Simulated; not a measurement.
# ZrO2: a Zr vacancy, part 2 of 3

What does a Zr vacancy do to the electrons of ZrO2 (P2_1/c host)? The defect is relaxed in a supercell and its densities are compared with the perfect crystal's.

DFT PBE, scalar-relativistic, plane waves, PAW.

### Step 4. The neutral defect

input.yaml

```yaml
crystal:
  lattice:
    - [4.300938, -5.2023, 5.255159]
    - [-4.300938, -5.2023, -5.255159]
    - [5.996462, 5.2023, -5.255159]
  atoms:
    - { symbol: Zr, position: [0.1184749036, 0.3736186415, 0.5261372527] }
    - { symbol: Zr, position: [0.6189660569, 0.3729377884, 0.0346391843] }
    - { symbol: Zr, position: [0.6177026374, 0.874759787, 0.5354177895] }
    - { symbol: Zr, position: [0.5875161756, 0.5820262786, 0.7096770657] }
    - { symbol: Zr, position: [0.5703768675, 0.0735563015, 0.2039943105] }
    - { symbol: Zr, position: [0.0947599592, 0.0865907941, 0.7126221397] }
    - { symbol: Zr, position: [0.0945018819, 0.59689408, 0.2141562455] }
    - { symbol: Zr, position: [0.3750924305, 0.1189913984, 0.4543174983] }
    - { symbol: Zr, position: [0.3821946863, 0.6253547232, 0.9622078661] }
    - { symbol: Zr, position: [0.8831286624, 0.623755601, 0.4637868466] }
    - { symbol: Zr, position: [0.8804532479, 0.1299512732, 0.9747970001] }
    - { symbol: Zr, position: [0.9098606757, 0.4175878897, 0.7840232435] }
    - { symbol: Zr, position: [0.9120377381, 0.9100276681, 0.286103363] }
    - { symbol: Zr, position: [0.405520708, 0.9113601829, 0.7818708069] }
    - { symbol: Zr, position: [0.4133068276, 0.4141781991, 0.2815539641] }
    - { symbol: O, position: [0.3525179286, 0.8684346938, 0.9762117224], spin: 0.14 }
    - { symbol: O, position: [0.3453123697, 0.3794981727, 0.480414249] }
    - { symbol: O, position: [0.8444765469, 0.3766317448, 0.9838148459] }
    - { symbol: O, position: [0.8453246678, 0.8801578083, 0.4800937218] }
    - { symbol: O, position: [0.1478562219, 0.864983278, 0.2844018968], spin: 0.06 }
    - { symbol: O, position: [0.1474146145, 0.360811812, 0.760743913] }
    - { symbol: O, position: [0.6508029255, 0.3612782113, 0.2645642263] }
    - { symbol: O, position: [0.6480642011, 0.862331882, 0.7712897327] }
    - { symbol: O, position: [0.1556622126, 0.1242433369, 0.5188322031] }
    - { symbol: O, position: [0.1596249126, 0.5967097787, 0.0170923195], spin: 0.31 }
    - { symbol: O, position: [0.6581446871, 0.6196327244, 0.5175949588] }
    - { symbol: O, position: [0.650215109, 0.1185226845, 0.0143827549] }
    - { symbol: O, position: [0.3679216536, 0.1509798743, 0.2432468626], spin: 0.2 }
    - { symbol: O, position: [0.3503300163, 0.631571527, 0.7244727565] }
    - { symbol: O, position: [0.8487289648, 0.632882036, 0.2287519843] }
    - { symbol: O, position: [0.8575778188, 0.137790049, 0.736531731], spin: 0.17 }
    - { symbol: O, position: [0.8541585737, 0.6514824053, 0.8895137435], spin: 0.61 }
    - { symbol: O, position: [0.8573324333, 0.1575591552, 0.3635256327], spin: 0.37 }
    - { symbol: O, position: [0.3614976503, 0.1582439352, 0.8718493775] }
    - { symbol: O, position: [0.3680770134, 0.6616201501, 0.3699958568] }
    - { symbol: O, position: [0.5468126606, 0.495606381, 0.8782337958], spin: 0.16 }
    - { symbol: O, position: [0.549747507, -0.0016883923, 0.3838322992], spin: 0.06 }
    - { symbol: O, position: [0.0072661653, -0.0132441968, 0.8596890597], spin: 0.65 }
    - { symbol: O, position: [0.043923848, 0.4981658964, 0.3776874341] }
    - { symbol: O, position: [0.6357145567, 0.3384192574, 0.6326979063], spin: 0.06 }
    - { symbol: O, position: [0.6386895792, 0.8341866286, 0.1291013742], spin: 0.06 }
    - { symbol: O, position: [0.1335112468, 0.8391751287, 0.6289686819] }
    - { symbol: O, position: [0.1394954071, 0.3426053117, 0.120788358], spin: 0.23 }
    - { symbol: O, position: [0.9550129754, 0.5002051454, 0.6157183791], spin: 0.05 }
    - { symbol: O, position: [0.9754855641, 1.078475883, 0.1795804849], spin: 0.48 }
    - { symbol: O, position: [0.4613961596, 1.0041777911, 0.6195953591] }
    - { symbol: O, position: [0.4619806215, 0.5028645507, 0.1169327148] }
magnetization:
  spin_polarized: true
basis:
  ecutwfc: 420
  fft_grid_basis: typed
kpoints:
  mp_grid: { grid: [2, 2, 2] }
hamiltonian:
  xc: pbe
  pseudopotentials: { kind: paw }
scf:
  occupations: { method: gaussian, width: 0.05 }
output:
  forces: true
  stress: false
  eigenvalues: true
  bader: true
  write_density: true
  volumetric_format: npy
  populations: true
```

Command:

```
dft run input.yaml --threads 4 --pin off --max-ram 10240MiB --backend cpu --events-out ev --progress --plain --runs-dir out
```

Log:

```text
Warning: RAYON_NUM_THREADS=4 ignored (pool sized by the plan → 4); use --threads N
Engine: dft, aarch64-unknown-linux-gnu
Pseudopotentials: kind: paw
Pseudopotential: Zr, paw, valence charge 12, recommended cutoff 420 eV (normal), Zr.paw
Pseudopotential: O, paw, valence charge 6, recommended cutoff 420 eV (normal), O.paw
Functional definition: PBE
  parameter kappa = 0.804
  parameter beta = 0.06672455060314922
  exchange = pbe_x(kappa = kappa, mu = beta*pi^2/3)
  correlation = pbe_c(beta = beta)
Crystal: 47 atoms, lattice volume = 563.039 Å³
Basis set: ecut = 420 eV, 11017 PW (Γ), exchange–correlation on 120×120×128 points (8 copies of the dense FFT grid, shifted against one another)
Bands: 235, of which v1, the nominal top of the filled ones, is band 186 counted from 1 (185 counted from 0)
Symmetry: 1 space group operations
Space group: P1 (ITA 1), of the structure as read, at distance tolerance 8.3e-5 Å
Magnetic group: BNS 1.1 (UNI 1), of the structure as read, at distance tolerance 8.3e-5 Å
k-points: 8
Non-local potential: Zr, projectors of the file, l = 0: 3, l = 1: 2, l = 2: 2, l = 3: 2
Non-local potential: O, projectors of the file, l = 0: 2, l = 1: 2, l = 2: 1
PAW form: soft (Blöchl's): semilocal exchange-correlation on the pseudo side does not see the compensation charge
PAW one-centre angular grid: Zr, 590 points (default); XC on 64 Gauss nodes
PAW one-centre angular grid: O, 110 points (default); XC on 64 Gauss nodes
Initial density: superposition of atomic densities (chi_scale 0.1, normalization cell, long waves kept (reshape's long-wave potential 0.22 eV rms))
Starting moments: Σ|m| = 3.61 μB on 15 of 47 sites
Initial wavefunctions: pseudopotential atomic-orbital guess
Functional: x = pbe(κ = 0.804, μ = 0.2195149727645171), c = pbe(β = 0.06672455060314922)
SCF iter   1: F=—  HF=-80967.437822 eV  |F-HF|=—  |Δ(HF+E_count)|=         —  Δρ=4.25e-2 (↑3.24e-2 ↓4.25e-2)  dr2=4.14e1  dr2_m=7.54e-1  M=4.000 μB ∫|m|=4.337 μB  β_m=0.30  ethr=3.10e-3  ⟨swp⟩=5.1  Hψ=13995  notcnv=0  defer=171
Mixer restart at iter 1: flushing history
preconditioner: auto → Resta (q_TF=auto, 2.546 Å⁻¹)  ε∞=4.2  [insulator: Δε(μ)=0.194 eV  Ē_g=16.287 eV  σ=0.050 eV  W_gap=0.99  n_scr=156 (ndim 8)  ℏωp=28.9 eV  f_vac=0.008  D(μ)=0.12/eV (n_scr^D=0)  ε∞_Penn≈4.2]
spin=Collinear: Resta preconditioning applied to the charge; magnetization (m = ρ↑ − ρ↓) channel mixes plain (no charge-response kernel on spin).
SCF iter   2: F=—  HF=-80964.370130 eV  |F-HF|=—  |Δ(HF+E_count)|=    3.07e0  Δρ=2.63e-2 (↑1.93e-2 ↓2.63e-2)  dr2=1.27e1  dr2_m=4.89e-1  M=4.000 μB ∫|m|=4.316 μB  β_m=0.45  ethr=3.10e-3  ⟨swp⟩=2.0  Hψ=5981  notcnv=0  defer=674
SCF iter   3: F=—  HF=-80979.072596 eV  |F-HF|=—  |Δ(HF+E_count)|=    1.47e1  Δρ=1.24e-2 (↑1.08e-2 ↓1.24e-2)  dr2=2.67e0  dr2_m=1.07e-1  M=4.000 μB ∫|m|=4.337 μB  β_m=0.65  ethr=3.10e-3  ⟨swp⟩=3.1  Hψ=6370  notcnv=0  defer=676
SCF iter   4: F=—  HF=-80984.214680 eV  |F-HF|=—  |Δ(HF+E_count)|=    5.14e0  Δρ=5.43e-3 (↑4.00e-3 ↓5.43e-3)  dr2=4.06e-1  dr2_m=1.74e-2  M=3.950 μB ∫|m|=4.349 μB  β_m=0.76  ethr=7.17e-4  ⟨swp⟩=2.5  Hψ=5907  notcnv=0  defer=676
SCF iter   5: F=—  HF=-80984.287400 eV  |F-HF|=—  |Δ(HF+E_count)|=   7.27e-2  Δρ=3.81e-3 (↑3.19e-3 ↓3.81e-3)  dr2=2.70e-1  dr2_m=3.62e-3  M=4.000 μB ∫|m|=4.414 μB  β_m=0.66  ethr=1.09e-4  ⟨swp⟩=2.0  Hψ=5858  notcnv=0  defer=676
SCF iter   6: F=—  HF=-80984.249214 eV  |F-HF|=—  |Δ(HF+E_count)|=   3.82e-2  Δρ=9.99e-4 (↑7.68e-4 ↓9.99e-4)  dr2=1.35e-2  dr2_m=6.28e-4  M=4.000 μB ∫|m|=4.425 μB  β_m=0.66  ethr=7.26e-5  ⟨swp⟩=2.0  Hψ=6032  notcnv=0  defer=676
SCF iter   7: F=—  HF=-80984.259743 eV  |F-HF|=—  |Δ(HF+E_count)|=   1.05e-2  Δρ=6.24e-4 (↑3.83e-4 ↓6.24e-4)  dr2=4.89e-3  dr2_m=3.23e-4  M=4.000 μB ∫|m|=4.429 μB  β_m=0.77  ethr=3.63e-6  ⟨swp⟩=2.0  Hψ=5659  notcnv=0  defer=676
SCF iter   8: F=—  HF=-80984.265858 eV  |F-HF|=—  |Δ(HF+E_count)|=   6.11e-3  Δρ=2.62e-4 (↑2.26e-4 ↓2.62e-4)  dr2=1.21e-3  dr2_m=2.37e-5  M=4.000 μB ∫|m|=4.430 μB  β_m=0.75  ethr=1.32e-6  ⟨swp⟩=2.0  Hψ=5673  notcnv=0  defer=676
SCF iter   9: F=—  HF=-80984.266085 eV  |F-HF|=—  |Δ(HF+E_count)|=   2.27e-4  Δρ=9.23e-5 (↑7.17e-5 ↓9.23e-5)  dr2=1.08e-4  dr2_m=7.66e-6  M=4.000 μB ∫|m|=4.430 μB  β_m=0.83  ethr=3.25e-7  ⟨swp⟩=2.0  Hψ=5611  notcnv=0  defer=676
SCF iter  10: F=—  HF=-80984.266155 eV  |F-HF|=—  |Δ(HF+E_count)|=   6.99e-5  Δρ=7.10e-5 (↑5.67e-5 ↓7.10e-5)  dr2=7.92e-5  dr2_m=1.72e-6  M=4.000 μB ∫|m|=4.430 μB  β_m=0.72  ethr=2.91e-8  ⟨swp⟩=2.0  Hψ=5774  notcnv=0  defer=676
SCF iter  11: F=—  HF=-80984.266162 eV  |F-HF|=—  |Δ(HF+E_count)|=   6.61e-6  Δρ=2.58e-5 (↑1.91e-5 ↓2.58e-5)  dr2=8.47e-6  dr2_m=6.70e-7  M=4.000 μB ∫|m|=4.430 μB  β_m=0.74  ethr=2.13e-8  ⟨swp⟩=2.0  Hψ=5509  notcnv=0  defer=676
SCF iter  12: F=—  HF=-80984.266163 eV  |F-HF|=—  |Δ(HF+E_count)|=   1.71e-6  Δρ=9.24e-6 (↑8.27e-6 ↓9.24e-6)  dr2=1.37e-6  dr2_m=3.55e-8  M=4.000 μB ∫|m|=4.430 μB  β_m=0.72  ethr=2.28e-9  ⟨swp⟩=2.0  Hψ=5609  notcnv=0  defer=676
SCF iter  13: F=—  HF=-80984.266164 eV  |F-HF|=—  |Δ(HF+E_count)|=   7.22e-7  Δρ=4.64e-6 (↑3.77e-6 ↓4.64e-6)  dr2=3.01e-7  dr2_m=1.81e-8  M=4.000 μB ∫|m|=4.429 μB  β_m=0.72  ethr=3.69e-10  ⟨swp⟩=2.0  Hψ=5751  notcnv=0  defer=676
SCF iter  14: F=—  HF=-80984.266164 eV  |F-HF|=—  |Δ(HF+E_count)|=   1.25e-7  Δρ=4.08e-6 (↑2.03e-6 ↓4.08e-6)  dr2=1.65e-7  dr2_m=1.67e-8  M=4.000 μB ∫|m|=4.429 μB  β_m=0.75  ethr=8.09e-11  ⟨swp⟩=2.0  Hψ=5719  notcnv=0  defer=676
SCF iter  15: F=-80984.266164 eV  HF=-80984.266164 eV  |F-HF|=2.71e-8  |Δ(HF+E_count)|=   3.12e-8  Δρ=2.12e-6 (↑1.16e-6 ↓2.12e-6)  dr2=5.61e-8  dr2_m=3.12e-9  M=4.000 μB ∫|m|=4.429 μB  ethr=2.69e-11  ⟨swp⟩=12.3  Hψ=15811  notcnv=0
SCF 1 converged in 15 iterations: F = -80984.266164 eV  dr2 = 5.61e-8
SCF converged after 15 iterations
Magnetization: 3.9999 μB (187.9999 up, 184.0001 down)
Absolute magnetization: 4.4312 μB (∫|ρ↑−ρ↓|, with the PAW one-centre terms)
Spin contamination: 0.0202 ħ² per cell (⟨S²⟩ above its minimum at these occupations)
Per-site moments (μB) at R_I (Å): [(-0.0035191028223323442, 0.8440487283231676), (-0.0015151009825460512, 0.8587547961113259), (-0.0020658823034584604, 0.8425326828580769), (-0.009810495495496487, 0.8494471728513313), (-0.004883034591930557, 0.8468916324366033), (-0.006436031191753012, 0.8375004507525602), (-0.00535208716709848, 0.8456697350929379), (-0.0014015803758156745, 0.8631739337453948), (-0.005480728734480287, 0.851075328788049), (-0.0011680532479901773, 0.8469559006846383), (-0.009244501632239086, 0.8503717421950179), (-0.006099308582089902, 0.8459116937186067), (-0.007030052326167331, 0.8506249754455653), (-0.0010258536792575183, 0.846017731338448), (-0.001839306951367306, 0.8494572997242927), (0.1385705572629593, 0.8580222863986217), (0.010338638689084257, 0.8769363614917147), (0.02535752860209128, 0.8843879294011091), (0.009053858511005796, 0.9005574768753692), (0.0614899043342893, 0.8456697350929379), (0.028131770309391915, 0.8801808229030011), (0.009010020481382301, 0.8849309652755587), (0.023351099709981504, 0.8874170997162573), (0.013771543474401522, 0.8982575890567867), (0.31396310198596356, 0.8750846964630634), (0.006247362467083233, 0.8888543378351582), (0.021152113104933888, 0.8730942465577626), (0.03237579585328349, 0.8542407693123396), (0.006479583208888421, 0.8912359998882763), (0.006566054125324924, 0.8781170637820368), (0.174706333825981, 0.9001417702531439), (0.6086672046719083, 0.8633418107259833), (0.37476555757668273, 0.8678643547489695), (0.03566046341656657, 0.8375004507525602), (0.024603950209009337, 0.8425326828580769), (0.1623086794718078, 0.8494471728513313), (0.06345465451692203, 0.8461526021441353), (0.6485557522715517, 0.8654366577564626), (0.017903504483730077, 0.8440487283231676), (0.061912430381769745, 0.8459116937186067), (0.064501046997877, 0.8506249754455653), (0.02225569665071835, 0.846017731338448), (0.2255128597102386, 0.8554303591423367), (0.05179716184279167, 0.8468776209871242), (0.48031018324098534, 0.8503717421950179), (0.03205280737129218, 0.8585827004672607), (0.026835296883146904, 0.8494572997242927)]
Free energy (F): -80984.266164 eV
Harris-Foulkes:  -80984.266164 eV  (|F-HF|=2.71e-8)
Internal energy: -80984.262006 eV  (E = F + TS)
E sigma→0 (E₀):  -80984.264085 eV
Entropy (-TS):   -0.004158 eV (-0.088 meV/atom)
Fermi energy:    9.643946 eV
--- Per-component energies (eV) ---
  E_band       = -1618.571510
  E_kinetic    = 10646.653423
  E_local      = -21111.969655  (includes V_loc(G=0)·N_el)
  E_nonlocal   = 2671.199650
  E_hartree    = 7205.521665
  E_xc         = -4816.872940
  E_vxc        = -5916.311535  (∫ρ·V_xc dr)
  E_paw        = -49347.542418  (= ΣΔE_a)
  E_vpaw       = -2319.271854  (= ΣTr[D̂ρ^β])
  E_aug_tail   = 0.079218  (compensation charges beyond the density's cutoff)
  E_ewald      = -26231.330950
  E_smearing   = -0.004158  (= −TS)
  E_closure    = 0.000000  (closes the sum)
  Σ components = -80984.266164   (vs F -80984.266164, Δ=0.00e0)
--- Forces (eV/Å), atoms counted from 1 ---
  atom   1  Zr     0.00727200    -0.01570501    -0.02986180
  atom   2  Zr     0.00090816    -0.01237925     0.01078114
  atom   3  Zr    -0.00144144     0.03691411    -0.00106982
  atom   4  Zr    -0.02621756     0.01263857     0.03440248
  atom   5  Zr    -0.01291766     0.02044975    -0.00708500
  atom   6  Zr     0.01194690    -0.01879982    -0.01877950
  atom   7  Zr    -0.00423914     0.02659339     0.00261914
  atom   8  Zr    -0.01230059    -0.03792645    -0.00655224
  atom   9  Zr    -0.01625334    -0.01423335     0.00338986
  atom  10  Zr    -0.00462370     0.01134686    -0.00416050
  atom  11  Zr    -0.01420743    -0.01996711    -0.01717174
  atom  12  Zr    -0.03458747    -0.02597959    -0.01369274
  atom  13  Zr    -0.02028401     0.03138630    -0.03347085
  atom  14  Zr    -0.01477343     0.00635297     0.02452191
  atom  15  Zr     0.01622063    -0.02116257    -0.01359738
  atom  16  O      0.02708233     0.00208761    -0.00581093
  atom  17  O     -0.00870125     0.00420623    -0.00557815
  atom  18  O     -0.00734657     0.00409136     0.00776574
  atom  19  O     -0.02072213    -0.00014623     0.01845498
  atom  20  O      0.00851295    -0.00121035     0.00973198
  atom  21  O     -0.00834876     0.01460862     0.01451830
  atom  22  O      0.00015752     0.01080859    -0.00353347
  atom  23  O      0.00445069     0.00870062     0.00870523
  atom  24  O      0.02298580     0.02771582     0.00276444
  atom  25  O      0.02246777     0.00503214    -0.01528385
  atom  26  O      0.01467664    -0.03679488     0.00896454
  atom  27  O     -0.00588111     0.01512207     0.00610829
  atom  28  O      0.00854527     0.00340309     0.00019584
  atom  29  O     -0.00516373    -0.01851890     0.01202297
  atom  30  O     -0.00276481    -0.01671372    -0.04251706
  atom  31  O      0.00948398     0.01766153     0.02098866
  atom  32  O      0.02407330    -0.01335218     0.02813309
  atom  33  O      0.01216233    -0.01113883     0.01450458
  atom  34  O      0.00180638    -0.00090660    -0.00800183
  atom  35  O     -0.00771808     0.00630873     0.00282134
  atom  36  O     -0.02297301     0.00984300    -0.02771830
  atom  37  O      0.00514510    -0.01149880    -0.01010635
  atom  38  O      0.00970183     0.01446650     0.00850396
  atom  39  O      0.03030578     0.00144318     0.00824767
  atom  40  O      0.01859928    -0.01472591    -0.01336387
  atom  41  O      0.00153325    -0.00299893     0.00599722
  atom  42  O     -0.00210099    -0.00083557     0.01338497
  atom  43  O     -0.00527660    -0.01530264    -0.00951645
  atom  44  O     -0.00896150     0.00408715     0.01442318
  atom  45  O     -0.00338475    -0.00596568    -0.00577852
  atom  46  O     -0.00388961     0.00511301     0.00355982
  atom  47  O      0.01701978     0.01596480     0.00714645
  max |Σ_I F_I| component: 8.36e-5 eV/Å
--- Band table (eV; the first three rows and the last of 16) ---
[... 4 lines left out ...]
--- Löwdin populations: 47 sites ---
  site symbol       q [e]    m [muB]
     0     Zr     10.5563    -0.0148
     1     Zr     10.5644    -0.0064
     2     Zr     10.5658    -0.0093
     3     Zr     10.5799    -0.0361
     4     Zr     10.5507    -0.0187
     5     Zr     10.5603    -0.0275
     6     Zr     10.5470    -0.0213
     7     Zr     10.5435    -0.0075
     8     Zr     10.5674    -0.0202
     9     Zr     10.5589    -0.0049
    10     Zr     10.5472    -0.0372
    11     Zr     10.5460    -0.0284
    12     Zr     10.5635    -0.0295
    13     Zr     10.5643    -0.0073
    14     Zr     10.5660    -0.0085
    15      O      6.6024     0.1556
    16      O      6.6727     0.0119
    17      O      6.6791     0.0275
    18      O      6.6884     0.0095
    19      O      6.6321     0.0696
    20      O      6.6875     0.0305
    21      O      6.6783     0.0101
    22      O      6.6901     0.0256
    23      O      6.6797     0.0148
    24      O      6.5503     0.3538
    25      O      6.6901     0.0068
    26      O      6.6721     0.0226
    27      O      6.6173     0.0359
    28      O      6.6789     0.0065
    29      O      6.6725     0.0067
    30      O      6.6522     0.1877
    31      O      6.4627     0.7029
    32      O      6.5470     0.4242
    33      O      6.6381     0.0405
    34      O      6.6459     0.0283
    35      O      6.6046     0.1845
    36      O      6.6175     0.0714
    37      O      6.4405     0.7414
    38      O      6.6543     0.0207
    39      O      6.6483     0.0713
    40      O      6.6426     0.0749
    41      O      6.6326     0.0257
    42      O      6.5856     0.2549
    43      O      6.6318     0.0593
    44      O      6.4928     0.5478
    45      O      6.6605     0.0369
    46      O      6.6411     0.0308
  spilling = 0.004111 (of n_electrons = 372.000000)
--- Bader charges: 47 sites ---
  site symbol  charge [e]  shift [e]    m [muB]
     0     Zr      2.5981     0.0001    -0.0068
     1     Zr      2.5975     0.0001    -0.0022
     2     Zr      2.5892     0.0002    -0.0044
     3     Zr      2.5748     0.0001    -0.0184
     4     Zr      2.5934     0.0002    -0.0088
     5     Zr      2.5875     0.0002    -0.0129
     6     Zr      2.6016     0.0002    -0.0109
     7     Zr      2.6066     0.0000    -0.0028
     8     Zr      2.5854     0.0002    -0.0100
     9     Zr      2.5932     0.0002    -0.0021
    10     Zr      2.5957     0.0002    -0.0155
    11     Zr      2.5876     0.0002    -0.0112
    12     Zr      2.5897     0.0002    -0.0140
    13     Zr      2.5870     0.0001    -0.0021
    14     Zr      2.5842     0.0002    -0.0030
    15      O     -1.1680     0.0002     0.1500
    16      O     -1.3056     0.0002     0.0099
    17      O     -1.2996     0.0003     0.0252
    18      O     -1.3123     0.0003     0.0084
    19      O     -1.2286     0.0003     0.0663
    20      O     -1.3048     0.0003     0.0289
    21      O     -1.3062     0.0003     0.0090
    22      O     -1.3100     0.0003     0.0226
    23      O     -1.3098     0.0003     0.0132
    24      O     -1.0828     0.0001     0.3398
    25      O     -1.3223     0.0003     0.0056
    26      O     -1.3029     0.0002     0.0212
    27      O     -1.2221     0.0004     0.0348
    28      O     -1.3132     0.0003     0.0060
    29      O     -1.3113     0.0002     0.0063
    30      O     -1.2304     0.0004     0.1830
    31      O     -0.8572     0.0001     0.6815
    32      O     -1.0541     0.0000     0.4090
    33      O     -1.2557     0.0004     0.0381
    34      O     -1.2593     0.0004     0.0263
    35      O     -1.1849     0.0003     0.1771
    36      O     -1.2321     0.0004     0.0691
    37      O     -0.8341     0.0001     0.7196
    38      O     -1.2646     0.0003     0.0188
    39      O     -1.2442     0.0003     0.0669
    40      O     -1.2399     0.0003     0.0695
    41      O     -1.2553     0.0005     0.0234
    42      O     -1.1422     0.0002     0.2445
    43      O     -1.2432     0.0004     0.0558
    44      O     -0.9561     0.0004     0.5318
    45      O     -1.2632     0.0002     0.0346
    46      O     -1.2556     0.0004     0.0290
  estimated error of the sums over rays = 5.7e-4 e
```

Wall time 3.3 min (4 threads of Arm Neoverse V1, shared host); peak memory 3.6 GiB.

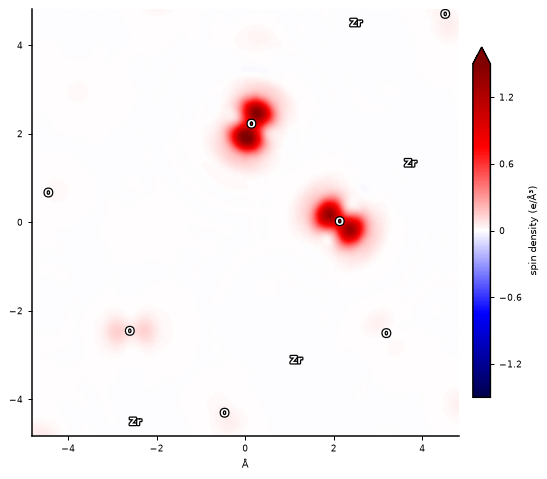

Spin density (up less down): a map on a plane through the defect site (centre) and two of its neighbours.

What does the spin density show?

- The supercell carries 4.0 μB.
- The unpaired spin is localised: about 65 % lies on the atoms within 3.2 Å of the site, which are 15 % of all atoms; mostly on two O atoms 2.2 Å from the site (35 % together), one O atom 2.7 Å from the site (15 %), one O atom 4.9 Å from the site (10 %) and one O atom 2.5 Å from the site (10 %).

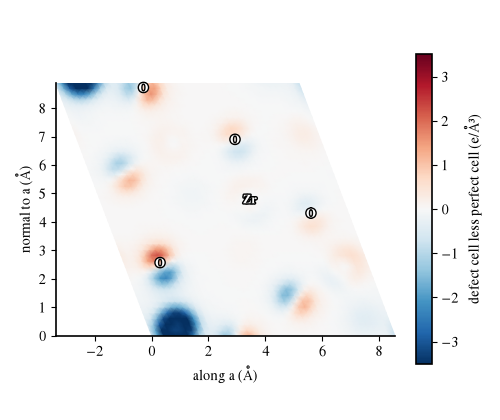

Density of the defect cell less that of the perfect one in a lattice plane of the grid's cell (edges 8.55 and 9.52 Å, at 0.865 of the third edge), which holds Zr and O; moved atoms show as pairs of gain and loss.

[end of part 2 of 3]
